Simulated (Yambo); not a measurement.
System: CSO, space group R3m, 3 atoms in the primitive cell; a = 6.588 Å, c = 6.071 Å (hexagonal axes). Starting point: LDA, PseudoDojo 0.4.1 SR LDA standard, no spin polarisation, no spin-orbit coupling, 4×4×4 k mesh, 1143 eV cutoff, fixed occupations (Yambo). Many-body step: G0W0 with frequency dependence of W plasmon pole, bands in the response 58, bands in the self-energy 58, cutoff of the response matrix 12 Ry and cutoff of exchange and Vxc 84 Ry.

In LDA the smallest gap over these k points is 4.85 eV, with direct gaps of 4.98 eV at L and 4.99 eV at Γ.

What does G0W0 give?

Over the k points that were corrected, the smallest gap goes from 4.85 eV in LDA (L to Γ) to 9.01 eV in G0W0 (L to Γ), a change of +4.16 eV (+86 %). Counted from the valence top, the lowest empty level moves by +4.24 eV at L and +4.16 eV at Γ: a spread of 0.08 eV on a mean of 4.20 eV, so one scissor shift describes this level well. Only two empty levels a point were corrected, so a higher one could drop under them. The quasiparticle weight (renormalisation factor) lies between 0.82 and 0.83 for the top filled and first empty levels.

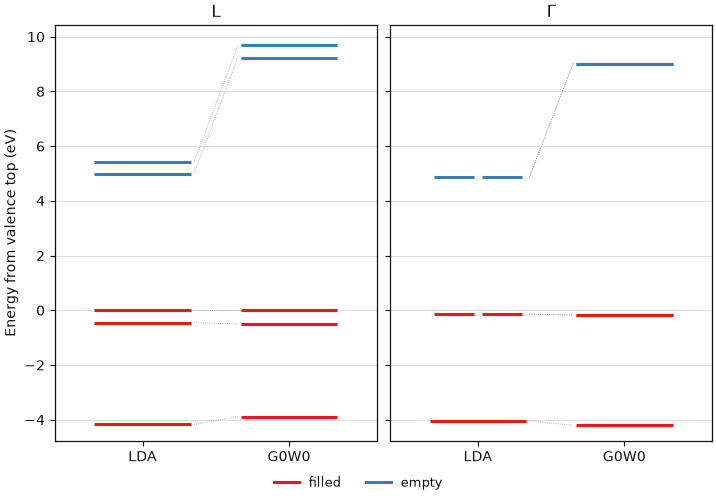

Levels at L and Γ in LDA and in G0W0, each set counted from its own valence top. Only the states that were corrected are drawn, so degenerate partners can be missing. In reduced coordinates of the cell that was run, L is (0.5, 0, 0).

```
k point  LDA direct gap (eV)  G0W0 direct gap (eV)
      L                 4.98                  9.22
      Γ                 4.99                  9.18
```

This k mesh misses the band edges, so its gaps are larger than the crystal's. The screening block or the number of bands is too small for a converged GW gap. The cell comes from a database of computed structures, and whether it is the stable form of this composition wasn't checked. Bands, cutoffs and mesh are finite, so these values aren't at the basis limit.

Time and hardware: the Yambo run behind this (3 atoms in its input) took 13 min of wall time on one thread of Intel Xeon Platinum 8259CL (Skylake/Cascade Lake). The host was shared, so the time is rough. The ground-state run before it isn't counted.
